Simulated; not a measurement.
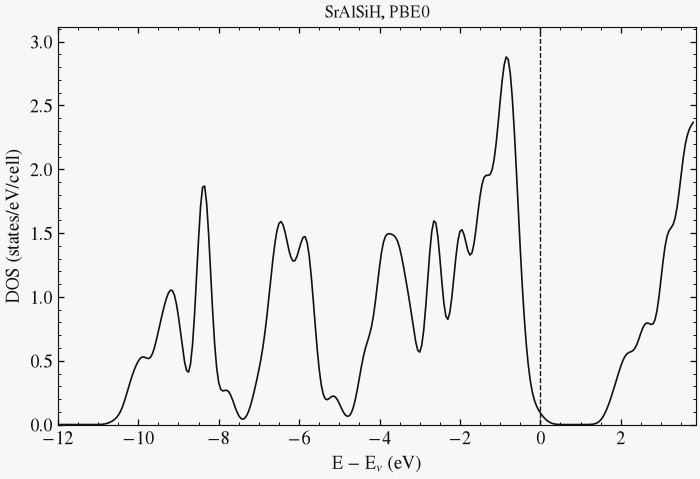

Density of states. Energies are counted from the top of the valence band. The curve is built from the levels of the k mesh with Gaussians 0.4 eV wide, which also blur the band edges.

The input:

```
crystal:
  lattice:
    - [4.2186879547, 0.0, 0.0]
    - [-2.1093439774, 3.6534909394, 0.0]
    - [0.0, 0.0, 4.9668268466]
  atoms:
    - { symbol: Sr, position: [0.0, 0.0, 0.0004140951] }
    - { symbol: Al, position: [0.6666666667, 0.3333333333, 0.4594600317] }
    - { symbol: Si, position: [0.3333333333, 0.6666666667, 0.5531073214] }
    - { symbol: H, position: [0.6666666667, 0.3333333333, 0.1100185518] }
kpoints:
  mp_grid: { grid: [6, 6, 4] }
  band_path:
    path:
      - [0.0, 0.0, 0.0]
      - [0.5, 0.0, 0.0]
      - [0.3333333333, 0.3333333333, 0.0]
      - [0.0, 0.0, 0.5]
      - [0.5, 0.0, 0.5]
      - [0.3333333333, 0.3333333333, 0.5]
      - [-0.020833, 0.0, -0.5]
      - [0.0, 0.5, 0.0]
    npoints: 1
hamiltonian:
  xc: pbe0
scf:
  occupations: { method: fixed }
  n_extra_bands: 5
output:
  forces: true
  stress: true
  eigenvalues: true
  write_density: true
  write_potential: true
  elf: true
  volumetric_format: npy
```

Launched with:
```bash
dft run input.yaml --threads 2 --pin off --max-ram 2211MiB --backend cpu --events-out ev --progress --plain --runs-dir out
```

### Metal or insulator, going by the density of states?

There is a gap; over the k points computed it is 1.76 eV (indirect; the smallest direct gap is 2.35 eV).

### Where is the tallest peak of the filled states in the window?

Within the window shown, the tallest peak of the filled states lies 0.8 eV under the valence-band top, at about 2.9 states per eV and cell.

### How wide is the upper valence band?

The upper group of valence states starts about 10.5 eV under the valence-band top, with a gap beneath it; it holds about 10 electrons a cell.

The PBE0 single point behind this (4 atoms in its input) took 84 s of wall time on 2 threads of Arm Neoverse V1. The host was shared with other jobs. The program was a development build.
